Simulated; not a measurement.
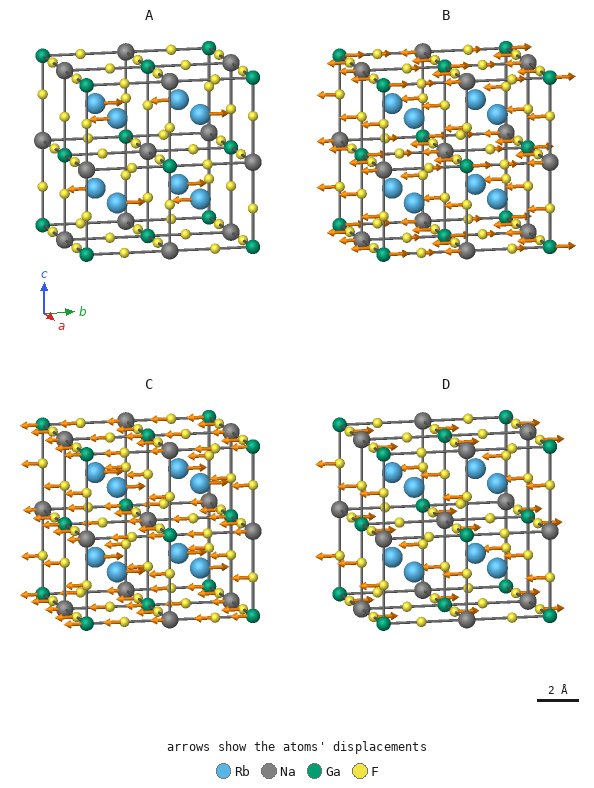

Four optical modes of crystalline Rb2NaGaF6 at the zone centre, in no order (one member of each degenerate set). The orange arrows are the displacements of the atoms (eigenvector over the root of the mass), of arbitrary overall length and sign. Style: ball-and-stick. Shown: the conventional cell (4 times the calculation's cell), slightly off an axis. Lengths and directions refer to the drawn axes. Only the shorter bonds are drawn.

The calculation used DFT PBEsol, scalar-relativistic, plane waves, PAW. Set-up: plane-wave cutoff 420 eV; k-point mesh 6 × 6 × 6; occupations gaussian; smearing width 0.05 eV; no spin polarisation.

Frequencies are those without the non-analytic (LO–TO) term.

Question: Order them from the lowest to the highest frequency (imaginary ones first).

Answer: A (87 cm⁻¹), C (101 cm⁻¹), D (174 cm⁻¹), B (272 cm⁻¹). A, T₂g: The Na and Ga and F atoms stay at rest; all motion is along b; atoms of one kind move against one another, with no net shift of their sublattice. C, T₁u: The Rb sublattice moves against the F and Ga and Na sublattices, along b; the kinetic energy is shared as Rb 55 %, F 27 %, Ga 15 %, Na 3 %. D, T₂u: The Rb and Na and Ga atoms stay at rest; all motion is along b; atoms of one kind move against one another, with no net shift of their sublattice. B, T₁u: The Rb atoms hardly move; all motion is along b; the kinetic energy is shared as F 47 %, Ga 44 %, Na 9 %.

The PBEsol phonon run behind this took 2.9 min (wall time) on 2 threads of Intel Xeon at 2.5 GHz (Skylake/Cascade Lake), with a peak memory of 0.71 GiB. The command was `dft run input.yaml --threads 2 --pin off --max-ram 5120MiB --backend cpu --events-out ev --progress --plain --runs-dir out`. The host was shared with other jobs. The program was a development build.
